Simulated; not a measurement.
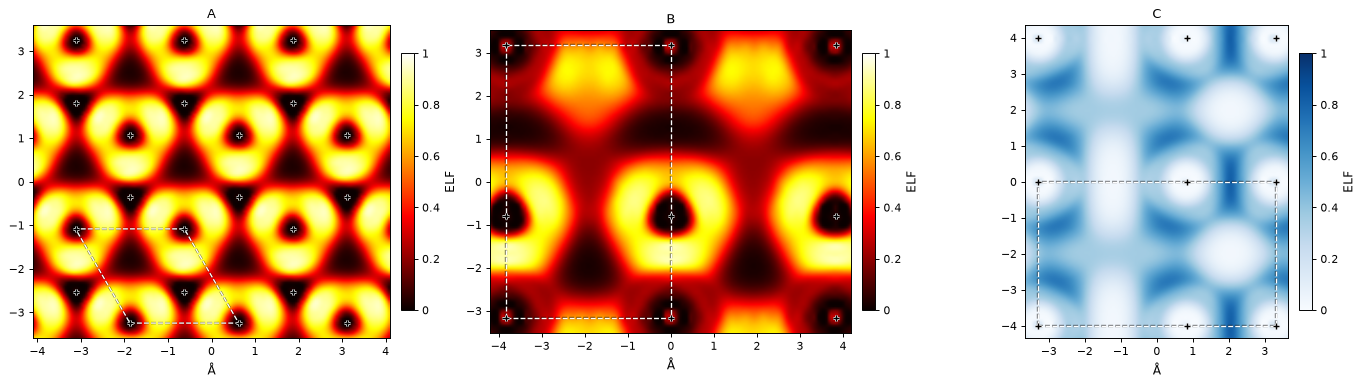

The electron localisation function of 3 systems, each on a plane through atoms (crosses mark nuclei in the plane).

The calculation used Kohn-Sham DFT of a periodic cell, PBE0, built-in PAW.

System 1: BN, the (001) plane of the conventional cell. Space group P6₃/mmc.

```cif
data_structure
_symmetry_space_group_name_H-M 'P 1'
_symmetry_Int_Tables_number 1
_cell_length_a 2.4982
_cell_length_b 2.4982
_cell_length_c 6.6357
_cell_angle_alpha 90.000
_cell_angle_beta 90.000
_cell_angle_gamma 120.000
_cell_volume 35.87
loop_
_atom_site_label
_atom_site_type_symbol
_atom_site_fract_x
_atom_site_fract_y
_atom_site_fract_z
_atom_site_occupancy
N1 N 0.66667 0.33333 0.25000 1
N2 N 0.33333 0.66667 0.75000 1
B1 B 0.66667 0.33333 0.75000 1
B2 B 0.33333 0.66667 0.25000 1
```

System 2: Ge, the (11̄0) plane of the conventional cell. Space group P6₃/mmc; a cell that goes back to a database of computed crystals (as listed there, or changed since), not necessarily the ambient phase.

```
CELL_PARAMETERS angstrom
3.99759 0.00000 0.00000
-1.99879 3.46201 0.00000
0.00000 0.00000 6.59938
ATOMIC_POSITIONS crystal
Ge 0.33333 0.66667 0.93710
Ge 0.66667 0.33333 0.43710
Ge 0.33333 0.66667 0.56290
Ge 0.66667 0.33333 0.06290
```

System 3: GaP, the (010) plane of the conventional cell. Space group P6₃mc; a cell that goes back to a database of computed crystals (as listed there, or changed since), not necessarily the ambient phase.

```yaml
crystal:
  lattice:
    - [3.84172, 0.00000, 0.00000]
    - [-1.92086, 3.32703, 0.00000]
    - [0.00000, 0.00000, 6.33293]
  atoms:
    - { symbol: Ga, position: [0.33333, 0.66667, 0.00005] }
    - { symbol: Ga, position: [0.66667, 0.33333, 0.50005] }
    - { symbol: P, position: [0.33333, 0.66667, 0.37395] }
    - { symbol: P, position: [0.66667, 0.33333, 0.87395] }
```

Q: Match each panel to its system.

A: Panel A is system 1, BN: the plane holds N and B. B–N (1.44 Å): the ELF peaks at about 0.95 between the atoms; a polar covalent bond. Panel B is system 3, GaP: the plane holds Ga and P. Ga–P (2.37 Å): the ELF peaks at about 0.95 in the valence shell of P, 0.7 Å from its nucleus, and is about 0.80 at the midpoint. Panel C is system 2, Ge: the plane holds Ge. Ge–Ge (2.47 Å): the ELF peaks at about 0.80 between the atoms, as expected for a covalent bond.

Wall times with 4 atoms in the input: PBE0 single point, 27 s; PBE0 band structure (2 runs), 30 s to 2.2 min each. They ran on one NVIDIA H100 GPU, with 2 threads of AMD EPYC 7R13 (Zen 3). Each time covers all that its run computed. The hosts were shared with other jobs. The program was a development build.
